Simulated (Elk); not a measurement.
# Energy of GaP along an even scaling of the cell

System: GaP (F-43m, 2 atoms in the cell).
Method: Kohn-Sham DFT of a periodic cell, PBEsol, APW+lo converged, no spin polarisation (Elk 11.2.3 (patched build)).

The 7 runs differ only in the geometry, by an even scaling of the cell at fixed fractional positions. The structure derives from an entry of the Crystallography Open Database.

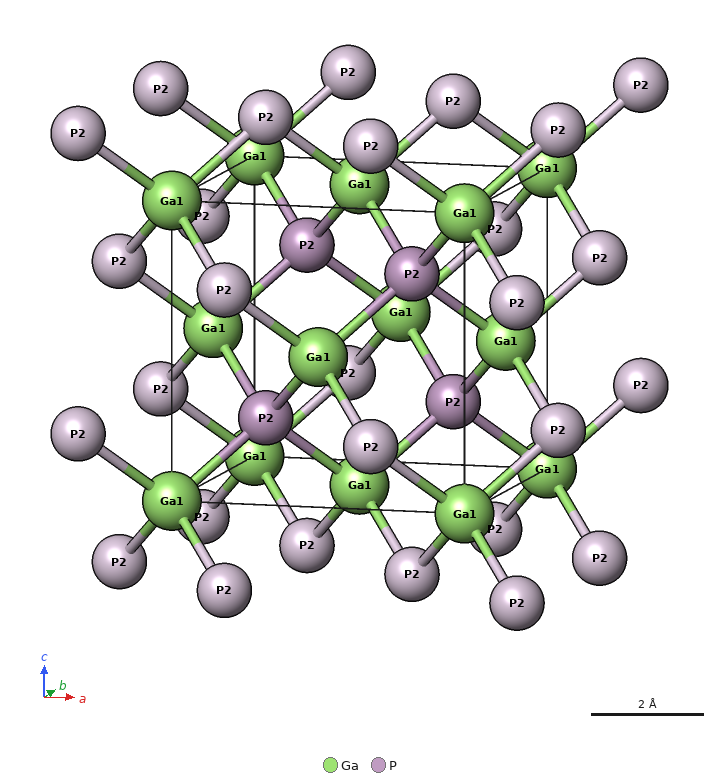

Figure 1. The structure of run 4 (ball-and-stick view of the cell 4 times as large as that of the calculation, set on its symmetry axes, seen slightly off an axis; neighbours outside the cell are drawn fainter; atoms are numbered from 1 in the order of the input). An atom can appear more than once, as a periodic image.

**Input (elk.in) of run 4**
```
tasks
  0

xctype
  22

rgkmax
  10.0

gmaxvr
  20.0

lmaxapw
  10

lmaxo
  8

nrmtscf
  1.5

nxlo
  2

lorbcnd
  .true.

nempty
  8

epspot
  1e-06

epsengy
  1e-05

maxscl
  120

stype
  3

swidth
  0.001837466

tforce
  .true.

sppath
  './'

avec
  0.00000000000 5.14997612114 5.14997612114
  5.14997612114 0.00000000000 5.14997612114
  5.14997612114 5.14997612114 0.00000000000

atoms
  2
  'Ga.in'
  1
  0.0000000000 0.0000000000 0.0000000000   0.000 0.000 0.000
  'P.in'
  1
  0.7500000000 0.7500000000 0.7500000000   0.000 0.000 0.000

ngridk
  8 8 8
```

**Species file Ga.in of run 4**
```
 'Ga'                                       : spsymb
 'gallium'                                  : spname
  -31.0000                                  : spzn
   127097.2539                              : spmass
  0.359211E-06    2.1700    55.5610    500    : rminsp, rmt, rmaxsp, nrmt
  11                                        : nstsp
   1   0   1   2.00000  T                   : nsp, lsp, ksp, occsp, spcore
   2   0   1   2.00000  T
   2   1   1   2.00000  T
   2   1   2   4.00000  T
   3   0   1   2.00000  T
   3   1   1   2.00000  T
   3   1   2   4.00000  T
   3   2   2   4.00000  F
   3   2   3   6.00000  F
   4   0   1   2.00000  F
   4   1   1   1.00000  F
   1                                        : apword
    0.1500   0  F                           : apwe0, apwdm, apwve
   0                                        : nlx
   4                                        : nlorb
   0   2                                    : lorbl, lorbord
    0.1500   0  F                           : lorbe0, lorbdm, lorbve
    0.1500   1  F
   1   2                                    : lorbl, lorbord
    0.1500   0  F                           : lorbe0, lorbdm, lorbve
    0.1500   1  F
   2   2                                    : lorbl, lorbord
    0.1500   0  F                           : lorbe0, lorbdm, lorbve
    0.1500   1  F
   2   2                                    : lorbl, lorbord
    0.1500   0  F                           : lorbe0, lorbdm, lorbve
   -0.7036   0  T
```

**Species file P.in of run 4**
```
 'P'                                        : spsymb
 'phosphorus'                               : spname
  -15.0000                                  : spzn
   56461.71230                              : spmass
  0.516398E-06    1.9900    39.7177    400    : rminsp, rmt, rmaxsp, nrmt
   7                                        : nstsp
   1   0   1   2.00000  T                   : nsp, lsp, ksp, occsp, spcore
   2   0   1   2.00000  T
   2   1   1   2.00000  T
   2   1   2   4.00000  T
   3   0   1   2.00000  F
   3   1   1   1.00000  F
   3   1   2   2.00000  F
   1                                        : apword
    0.1500   0  F                           : apwe0, apwdm, apwve
   0                                        : nlx
  4    : nlorb
   0   2                                    : lorbl, lorbord
    0.1500   0  F                           : lorbe0, lorbdm, lorbve
    0.1500   1  F
   1   2                                    : lorbl, lorbord
    0.1500   0  F                           : lorbe0, lorbdm, lorbve
    0.1500   1  F
   0   2                                    : lorbl, lorbord
    0.1500   0  F                           : lorbe0, lorbdm, lorbve
   -0.5151   0  T
   2   2
    0.3000   0  F
    0.3000   1  F
```

Command:
```bash
OMP_NUM_THREADS=2 elk
```

Lattice vectors (Å) and fractional positions of run 4:
```
   0.000000    2.725250    2.725250
   2.725250    0.000000    2.725250
   2.725250    2.725250    0.000000
Ga  0.000000  0.000000  0.000000
P   0.750000  0.750000  0.750000
```

Run 6 differs from it as follows:
```diff
-  0.00000000000 5.14997612114 5.14997612114
-  5.14997612114 0.00000000000 5.14997612114
-  5.14997612114 5.14997612114 0.00000000000
+  0.00000000000 5.21774673665 5.21774673665
+  5.21774673665 0.00000000000 5.21774673665
+  5.21774673665 5.21774673665 0.00000000000
```

**Results, with one run withheld**

```csv
run,volume per atom (Å³),"free energy per atom, from the lowest run given (meV)",gap on the mesh (eV)
1,19.026,16.95,1.38
2,19.431,6.28,1.43
3,19.836,0.81,1.47
4,20.240,0.00,1.52
5,20.645,3.36,1.52
6,21.050,?,?
7,21.455,20.93,1.27
```

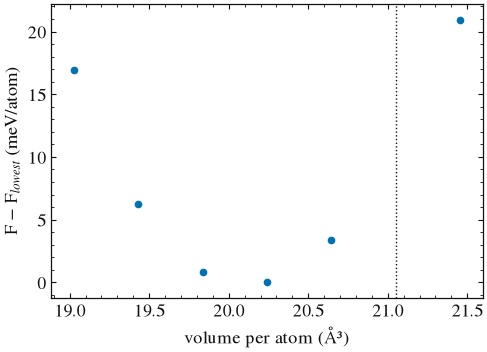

Figure 2. Free energy per atom of the runs given; the dotted line marks run 6.

What should run 6 give?

A cubic polynomial in V^(−2/3) (the Birch–Murnaghan form), fitted to the 6 runs given, misses them by under 0.01 meV per atom. With x = V^(−2/3) − 0.13536 Å⁻², it reads F = −0.20168 + 185.68 x + 6.5611e+05 x² + 1.0557e+06 x³ (meV per atom). At run 6 it gives 10.47 meV per atom, and the run itself gives 10.48. The fit has its minimum at 20.112 Å³ per atom, where V d²F/dV² gives 84.9 GPa: the bulk modulus at this level, since symmetry fixes the shape and the positions. The gap on the mesh lies between 1.27 eV (run 7) and 1.52 eV (run 5); run 6 has 1.43 eV. These are gaps of this functional on this mesh, which can miss the band edges; they aren't the measured gap.

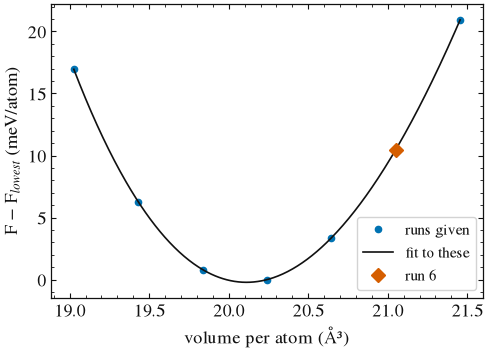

Figure 3. The fit and the withheld run.

**End of the output (run 6)**
```
[...]
 interstitial                :    4.065087289
 muffin-tins (core leakage)
  species : 1 (Ga)
   atom 1                    :    29.21246178     (  0.2525386308E-02)
  species : 2 (P)
   atom 1                    :    12.72245093     (  0.1074116050E-02)
 total in muffin-tins        :    41.93491271
 total calculated charge     :    45.99643668
 total charge                :    46.00000000
 error                       :   0.3563315885E-02

┌──────────────────────────────┐
│ Self-consistent loop stopped │
└──────────────────────────────┘

Warning : core states of species 1 leak from the muffin-tin :   0.2525386308E-02

Warning : core states of species 2 leak from the muffin-tin :   0.1074116050E-02

Wrote STATE.OUT

Warning : forces can be off the total's slope at a low rgkmax or by a GGA

Forces :
 species :    1 (Ga)
  atom :    1
   Hellmann-Feynman          :    -0.00000000   -0.00000000   -0.00000000
   IBS                       :     0.00000000    0.00000000    0.00000000
   total force               :     0.00000000    0.00000000    0.00000000
   total magnitude           :     0.00000000
 species :    2 (P)
  atom :    1
   Hellmann-Feynman          :    -0.00000000   -0.00000000    0.00000000
   IBS                       :     0.00000000    0.00000000   -0.00000000
   total force               :    -0.00000000   -0.00000000   -0.00000000
   total magnitude           :     0.00000000
```

The program warns: core states of species 1 leak from the muffin-tin; core states of species 2 leak from the muffin-tin; forces can be off the total's slope: 2 to 8 per cent in diamond at rgkmax 7 and under, 4e-4 Ha/bohr in iron by PBE: check them with a larger rgkmax.

Cost: 7 timed runs behind this (PBEsol equation of state; inputs of 2 atoms) needed 2.3 to 3 min of wall time each (median 2.5 min), on 2 threads of Arm Neoverse V2. The hosts were shared with other jobs, which can slow a run.
